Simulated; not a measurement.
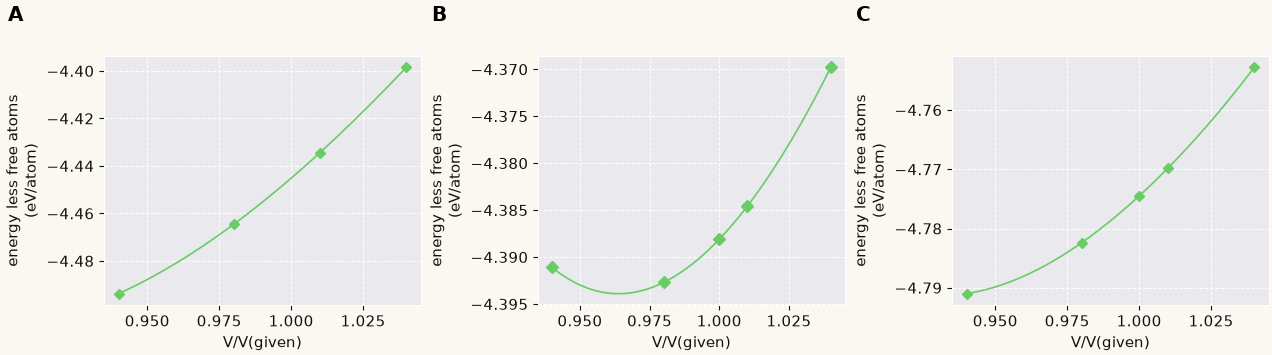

Each panel shows the energy less free atoms against V/V(given) for one of these solids: BaSn₂, P-3m1 (No. 164), 34.6 Å³/atom; Cu₂Se, F-43m (No. 216), 16.6 Å³/atom; LuH₂, Fm-3m (No. 225), 10.6 Å³/atom.

Calculation: periodic Kohn-Sham DFT of a crystal at fixed atoms, scaled to the stated factor times the given cell; pressure positive in compression, energy less spherical unpolarised free atoms. Level: LDA.

Match the panels to the solids.

Answer. A is Cu₂Se (energy less free atoms from −4.4938 eV/atom to −4.3985 eV/atom); B is BaSn₂ (energy less free atoms from −4.3927 eV/atom to −4.3698 eV/atom, V0 33.39 Å³/atom, B0 42.1 GPa); C is LuH₂ (energy less free atoms from −4.7910 eV/atom to −4.7528 eV/atom).

For BaSn₂, limits of the calculation: no spin-orbit coupling on heavy atoms; the atomic fractions, and in a volume scan the shape, are frozen while scaling, which makes layered, chain and framework solids too stiff.

For Cu₂Se, limits of the calculation: the volumes run don't bracket the minimum of the energy, so any equilibrium value is extrapolated.

For LuH₂, limits of the calculation: no spin-orbit coupling on heavy atoms; the volumes run don't bracket the minimum of the energy, so any equilibrium value is extrapolated.

Run times: 14 timed runs behind this (inputs of 3 atoms) took 9.9 s to 2.4 min of wall time each (median 82 s), on one thread of Arm Neoverse V1. Launch command: `dft run input.yaml --threads 1 --pin off --max-ram 4096MiB --backend cpu --events-out ev --progress --plain --runs-dir out`. The hosts were shared, so the times are rough. The program was a development build.
